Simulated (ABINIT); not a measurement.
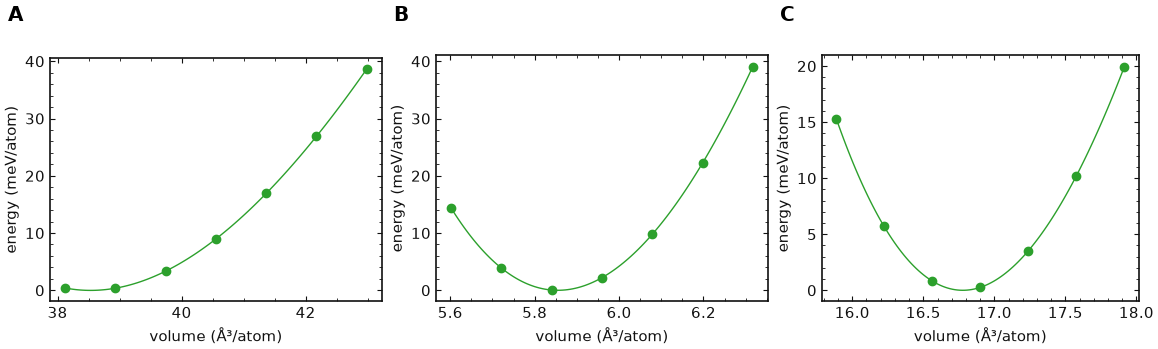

Each panel shows the energy against volume for one of these solids: BN, F-43m (No. 216); I, Fmmm (No. 69); SrO, Fm-3m (No. 225).

How it was computed, with ABINIT 10.8.3: plane-wave DFT, no spin polarisation; energies at scaled volumes of the given cell, shape and fractions fixed, counted from the fit's minimum, third-order Birch-Murnaghan fit. Level: PBEsol.

Q: Match the panels to the solids.

A: A is I (energy from 0.38 meV/atom to 38.63 meV/atom, V0 38.53 Å³/atom, B0 30.2 GPa); B is BN (energy from 0.11 meV/atom to 39.07 meV/atom, V0 5.855 Å³/atom, B0 391 GPa); C is SrO (energy from 0.25 meV/atom to 19.94 meV/atom, V0 16.78 Å³/atom, B0 93.7 GPa).

For BN, limits of the calculation: pressures at fixed basis lie under the slope of the energies; the cutoff is too low for a sound stress, which is left out.

For I, limits of the calculation: pressures at fixed basis lie under the slope of the energies; the atomic fractions, and in a volume scan the shape, are frozen while scaling, which makes layered, chain and framework solids too stiff.

For SrO, limits of the calculation: pressures at fixed basis lie under the slope of the energies.

Time and hardware: 3 timed runs behind this (PBEsol equation of state) took 58 s to 3 min of wall time each, on one thread of Arm Neoverse V1. Launch command: `abinit run.abi > log 2>&1`. The hosts were shared with other jobs.
